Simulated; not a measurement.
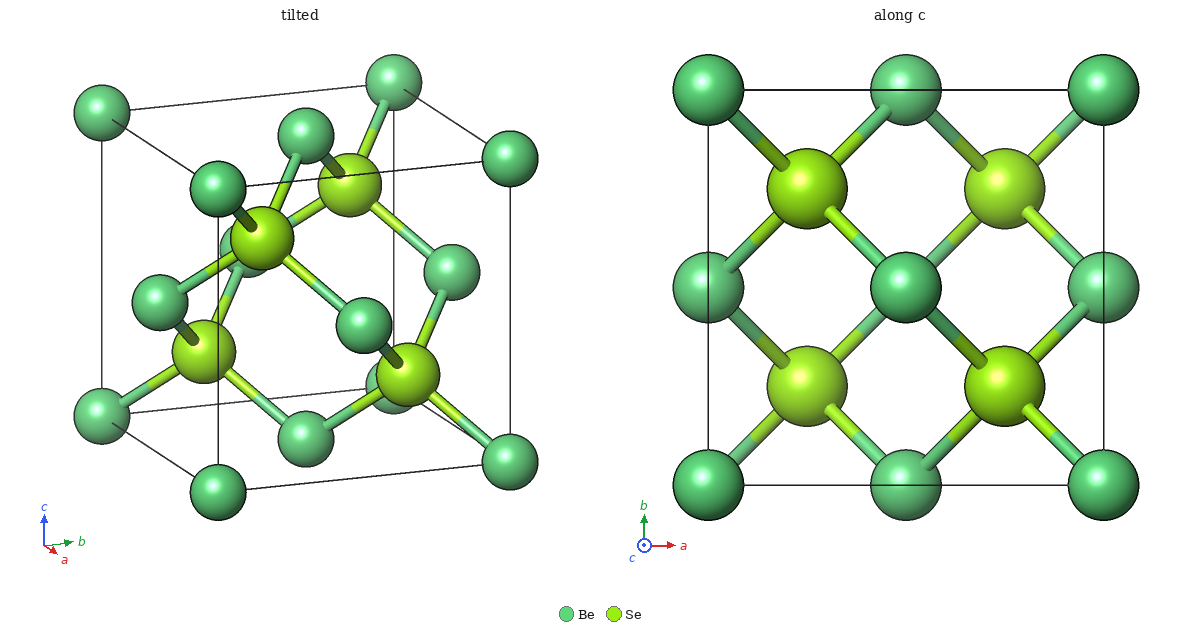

View slightly off an axis and along the c axis, drawn as a ball-and-stick model. The box is the conventional unit cell; atoms on or close to its faces, edges and corners are drawn wherever they repeat. Cell: a = 5.169 Å, b = 5.169 Å, c = 5.169 Å, α = 90.00°, β = 90.00°, γ = 90.00°.

- Chemical formula BeSe.
- The symmetry is that of F-43m (No. 216), on a face-centred cubic lattice.
- The prototype is zinc blende (sphalerite type).
- Content of the cell: 4 Be, 4 Se (Z = 4).
- Each Be atom has four Se in a tetrahedral arrangement at about 2.2 Å around it. Se sits among four Be in a tetrahedral arrangement at about 2.2 Å.
- The bonds build a three-dimensional framework.

The model was built from a structure as deposited in the Crystallography Open Database. The cell was then strained or its atoms displaced on purpose. The program was used for an electronic-structure calculation on it.

Timing: a run of the calculation behind this (2 atoms in its input) took 2.8 s of wall time on one thread of Intel Xeon Platinum 8488C (Sapphire Rapids), with a peak memory of 0.39 GiB. The host was shared, so the time is rough. The program was a development build.
